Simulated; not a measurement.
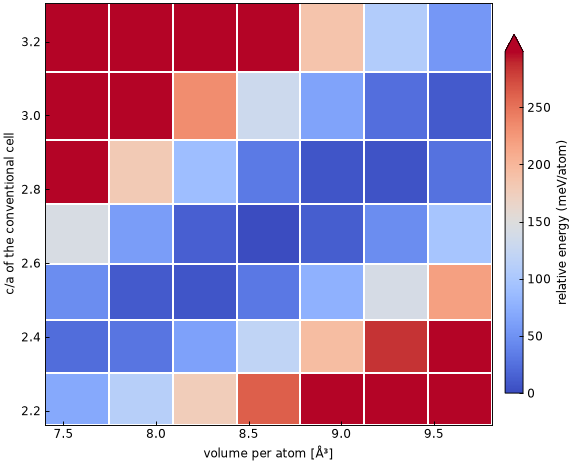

Energy landscape of C (P6_3/mmc, No. 194; 4 atoms in the cell). The energy is mapped over volume and the cell's shape. Coordinates scanned: (1) volume per atom; (2) c/a of the conventional cell. Nothing is relaxed (symmetry fixes all fractional coordinates). Grid: 7 × 7 points. Points are written as (first, second). All energies are given in meV/atom relative to the lowest grid point. The D3 coefficients switch with the coordination numbers inside this range, which puts artificial structure into the map. The calculation used DFT PBEsol+D3(BJ), scalar-relativistic, plane waves, PAW. Settings: cutoff 520 eV, k-mesh 21×21×8 in the order of the run's cell vectors, gaussian smearing 0.15 eV, no spin polarisation.

Drawn: one coloured cell a grid point, one colour for all values above the top of the scale. 

### Summarise what can be read from the map.

The lowest grid point is at (8.61 Å³, 2.677). Other grid points that lie below all their computed neighbours, which need not make them true minima: (9.30 Å³, 2.844) (5 meV/atom higher). The highest grid point, (7.57 Å³, 3.211), lies 878 meV/atom above the lowest.

Grid values (meV/atom):

| c/a of the conventional cell ↓, volume per atom → | 7.57 | 7.92 | 8.26 | 8.61 | 8.95 | 9.30 | 9.64 |
| --- | --- | --- | --- | --- | --- | --- | --- |
| 3.211 | 878 | 637 | 448 | 300 | 188 | 107 | 54 |
| 3.022 | 555 | 372 | 233 | 132 | 63 | 24 | 10 |
| 2.844 | 312 | 180 | 89 | 32 | 6 | 5 | 26 |
| 2.677 | 143 | 60 | 14 | 0 | 12 | 46 | 97 |
| 2.519 | 46 | 10 | 7 | 30 | 76 | 140 | 219 |
| 2.371 | 23 | 28 | 62 | 119 | 195 | 285 | 387 |
| 2.232 | 69 | 111 | 177 | 262 | 363 | 476 | 597 |

The whole map (49 points run) took 6.8 min on 2 threads of Arm Neoverse N1 (shared host).

PAW datasets: the set soft_1.
